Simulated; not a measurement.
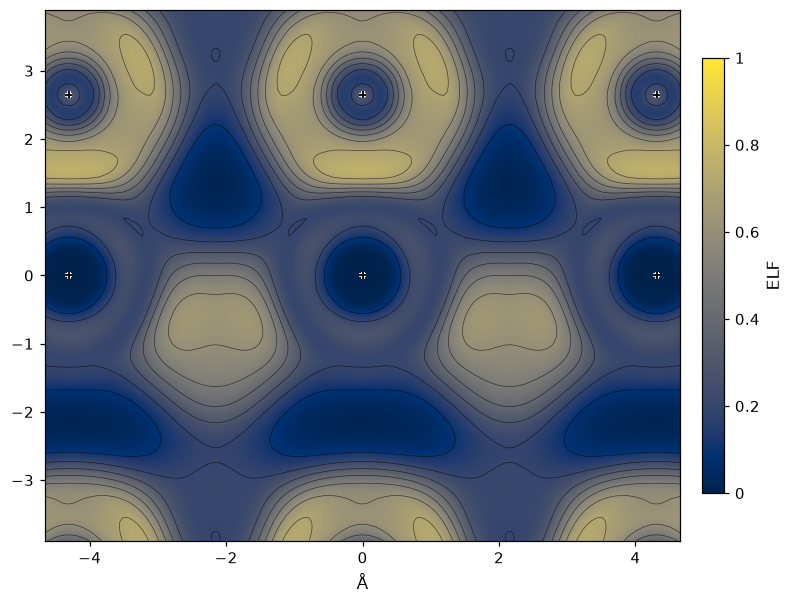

The ELF on a plane through atoms (crosses mark nuclei in the plane).

Theory: DFT r2SCAN, scalar-relativistic, plane waves, PAW.

Candidates:
A. InAs, a = 4.31 Å, b = 4.31 Å, c = 7.08 Å, α = 90.00°, β = 90.00°, γ = 120.00°. Space group P6₃mc; a cell that goes back to a database of computed crystals (as listed there, or changed since), not necessarily the ambient phase.
B. TaN, a = 4.42 Å, b = 4.42 Å, c = 4.42 Å, α = 90.00°, β = 90.00°, γ = 90.00°. Space group Fm-3m; computed pressure about −5 GPa in this cell.

### Which candidate gave the map?

Candidate A: InAs on the (100) plane of the conventional cell, which holds In and As. In–As (2.65 Å): the ELF peaks at about 0.75 between the atoms (localised, covalent bonding).

Time and hardware: of two timed runs behind this (inputs of 2 to 4 atoms), the shorter took 32 s of wall time and the longer 2.8 min, on one thread of Intel Xeon Platinum 8375C (Ice Lake). The hosts were shared, and the program was a development build.
